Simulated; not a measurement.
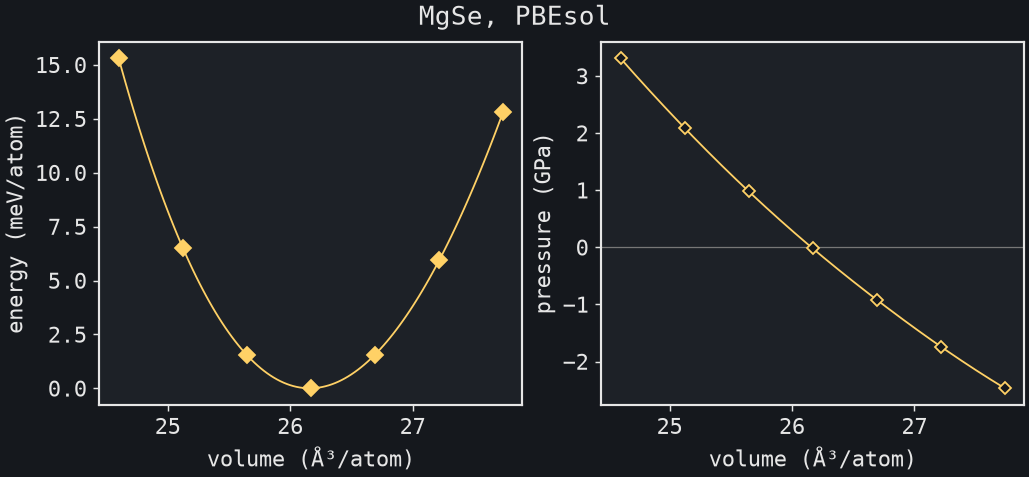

Energy and pressure against volume for MgSe, space group F-43m (No. 216).

A third-order Birch–Murnaghan fit gives V0 = 26.16 Å³/atom, B0 = 47.5 GPa and B′ = 4.1. The energy is 15.30 meV/atom at volume 24.60 Å³/atom and 12.83 meV/atom at 27.74 Å³/atom; the lowest computed point is at volume 26.17 Å³/atom (0.00 meV/atom). The pressure falls from 3.31 GPa at volume 24.60 Å³/atom to −2.47 GPa at 27.74 Å³/atom, and changes sign near 26.16 Å³/atom.

How it was computed, with an electronic-structure code: plane-wave DFT, no spin polarisation; energies at scaled volumes of the given cell, shape and fractions fixed, counted from the fit's minimum, third-order Birch-Murnaghan fit. Level: PBEsol.

| setting | value |
| --- | --- |
| k mesh | 8×8×8 |
| occupations | Fermi–Dirac |
| smearing width | 0.05 eV |
| potentials | built-in PAW |
| wave cutoff | 420 eV |
| density cutoff | 1680 eV |

Cell as given: a = 4.199 Å, b = 4.199 Å, c = 4.199 Å, α = 60.00°, β = 60.00°, γ = 60.00°; 2 atoms.

Run time: the PBEsol equation of state behind this (2 atoms in its input) took 9.7 s (wall time) on 2 threads of Intel Xeon at 2.7 GHz. The host was shared, so the time is rough. The program was a development build.
